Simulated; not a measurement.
## Electronic structure of Ti3Al5 in real space

Input

```
crystal:
  lattice:
    - [3.89538318, 0.0, 0.0]
    - [0.0, 3.89538318, 0.0]
    - [0.0, 0.0, 8.32602421]
  atoms:
    - { symbol: Ti, position: [0.0, 0.0, 0.5] }
    - { symbol: Ti, position: [0.5, 0.5, 0.0] }
    - { symbol: Ti, position: [0.5, 0.5, 0.5] }
    - { symbol: Al, position: [0.0, 0.5, 0.25048797] }
    - { symbol: Al, position: [0.0, 0.5, 0.74951203] }
    - { symbol: Al, position: [0.5, 0.0, 0.25048797] }
    - { symbol: Al, position: [0.5, 0.0, 0.74951203] }
    - { symbol: Al, position: [0.0, 0.0, 0.0] }
basis:
  ecutwfc: 420
kpoints:
  mp_grid: { grid: [10, 10, 4] }
hamiltonian:
  xc: pbesol
scf:
  occupations: { method: gaussian, width: 0.1 }
output:
  forces: true
  stress: true
  eigenvalues: true
  write_density: true
  write_potential: true
  elf: true
  volumetric_format: npy
relax:
  adjacent_minimum: "off"
  f_tol: 0.005
  max_steps: 80
  cell: { stress_tol: 0.05 }
```

Launched as:

```sh
dft run input.yaml --threads 4 --pin off --max-ram 12288MiB --backend cpu --events-out ev --progress --plain --runs-dir out
```

Below, planes, directions and counts refer to the conventional cell (a = 3.88 Å, b = 3.88 Å, c = 8.30 Å, α = 90.00°, β = 90.00°, γ = 90.00°).

The fields are those of the run's last geometry, not of the input's.

Space group P4/mmm; a cell that goes back to a database of computed crystals (as listed there, or changed since), not necessarily the ambient phase; computed without spin polarisation.

These are results of DFT PBEsol, scalar-relativistic, plane waves, PAW, not measurements.

In a PAW calculation such maps are meaningful between the atoms, not at the nuclei.

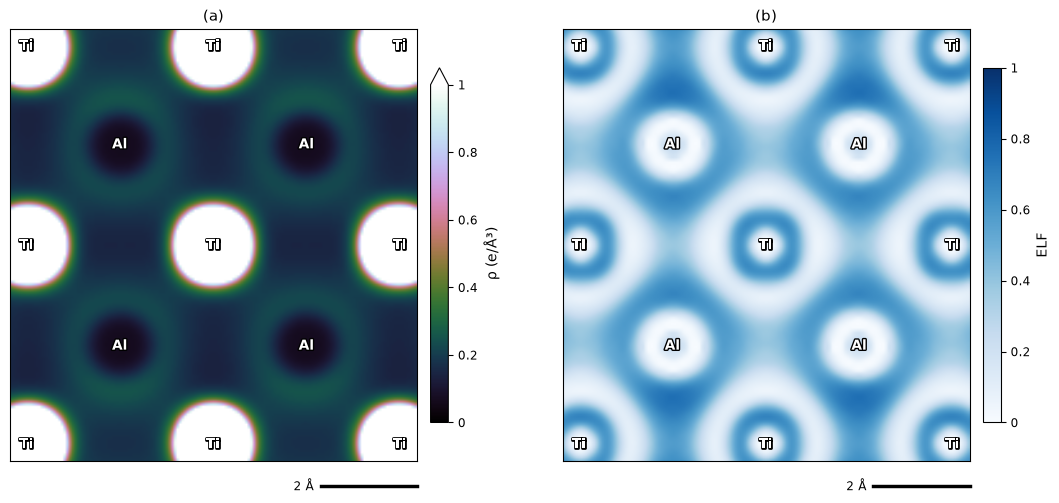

Figure 1. (a) valence electron density; (b) ELF on the (100) plane of the conventional cell.

Describe what can be read from this map.

The section cuts through Ti and Al sites.
Ti–Al (2.86 Å): ρ at the midpoint is about 0.2 e/Å³; the ELF is about 0.40 at the midpoint.
Between the atoms the lowest density in this plane is 0.14 e/Å³.
The features right at Ti lie inside the PAW spheres, where the map follows smoothed inner orbitals and isn't to be read closely.

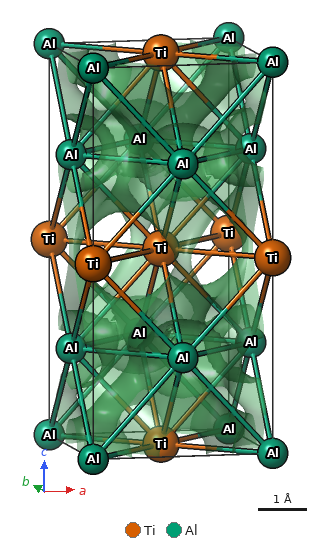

Figure 2. Isosurface of the ELF at 0.55 (green), seen slightly off an axis. Core shells and regions of very low density are left out. Sticks mark near contacts.

Identify the bonds, lone pairs and shells in this picture.

At this value the surface marks out one network that runs through the whole crystal, counted in one cell of 8 atoms. Regions shared between cells count once.


Ti–Ti (2.75 Å): the ELF is about 0.30 at the midpoint: no shared electron pair shows on this line. Ti–Al (2.75 Å): the ELF is about 0.35 at the midpoint.

Metal or insulator at this level of theory?

It is gapless in this calculation (a metal or semimetal).
